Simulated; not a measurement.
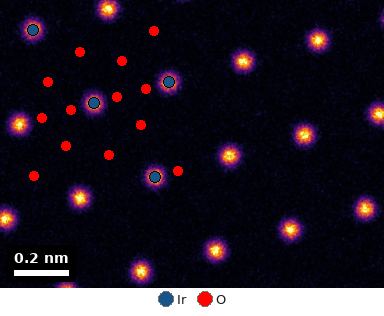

Dark-field STEM-like image of IrO$_{2}$ (P4_2/mnm, No. 136) along [111]. Simulation: incoherent imaging, intensity Z^1.7 per atom, probe width 0.50 Å, thin sample. Shot noise was added. Model: the input geometry of an electronic-structure calculation (not necessarily at equilibrium).

Coloured dots in one corner mark the columns of the model.

### What can be read from this image?

The columns repeat on a centred rectangular net of 2.83 × 6.37 Å (plane group c2mm). The brightest columns hold 2 Ir per repeat. The O columns make no clear peak of their own: they are too faint or too near a brighter column. The shortest distance between visible columns is 2.83 Å in projection (between Ir columns). Along the beam the structure repeats every 7.11 Å (by the cell; the image doesn't show it).

```
column  atoms along the beam per repeat  peak brightness
    Ir                             2 Ir            100 %
     O                              1 O             <5 %
```

The run behind this (6 atoms in its input) was stopped at its time limit after 15 min of wall time on 2 threads (processor not recorded). The program was a development build.
